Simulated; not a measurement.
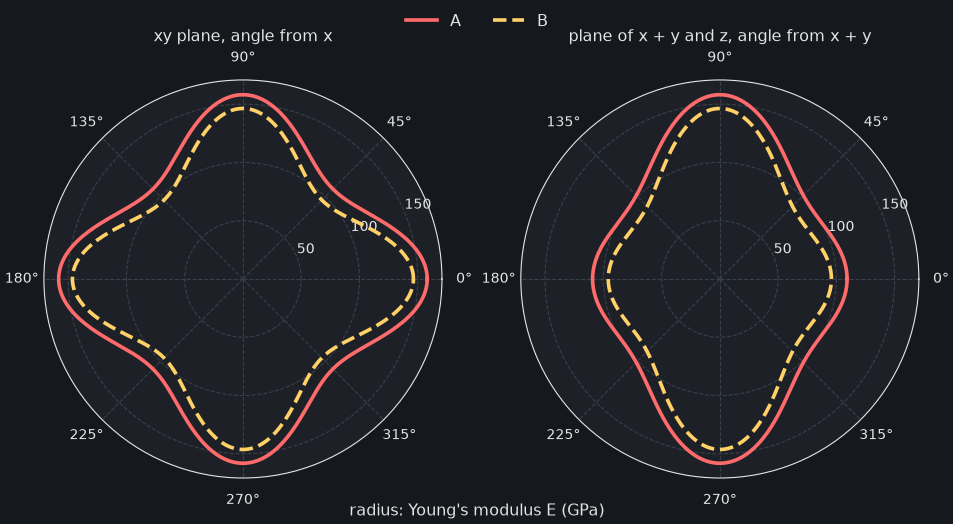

The figure compares two calculations of the directional Young's modulus. The first is for CaF₂, space group Fm-3m (No. 225).

Starting cell:
```xyz
3
Lattice="0.0000 2.6784 2.6784 2.6784 0.0000 2.6784 2.6784 2.6784 0.0000" Properties=species:S:1:pos:R:3 pbc="T T T"
Ca    0.0000    0.0000    0.0000
F     1.3392    1.3392    1.3392
F     4.0175    4.0175    4.0175
```

Computed with an electronic-structure code: elastic stress-strain coefficients at zero temperature from small strains of the given cell, Voigt order xx yy zz yz xz xy, Cartesian axes of the cell vectors; plane waves with PAW datasets, Γ-centred k mesh. Level: PBE, no spin polarisation.

wave cutoff 420 eV; k mesh 8×8×8; occupations fixed; ions relaxed; strain amplitude 0.002.

In the second, the cell is expanded by 5.1 % in volume, to 13.46 Å³/atom.

Question: Which of A and B is the second calculation, and what did the change do?

Answer: B. The bulk modulus falls from 111.7 to 90.5 GPa (−19 %), the shear modulus falls from 45.4 to 41.1 GPa (−9.5 %), the least Young's modulus over all directions falls from 99.0 to 85.9 GPa (−13 %) and the largest falls from 158.1 to 146.3 GPa (−7.5 %). The shift of the bulk modulus amounts to a pressure derivative K′ = −d ln K/d ln V of 4.25.

Of two timed runs behind this (PBE elastic-constant; inputs of 3 atoms), the shorter took 28 s of wall time and the longer 29 s, on one thread of AMD EPYC 7R43 (Zen 3). Launch command: `dft run input.yaml --threads 1 --pin off --max-ram 3072MiB --backend cpu --events-out ev --progress --plain --runs-dir out`. The hosts were shared with other jobs. The program was a development build.
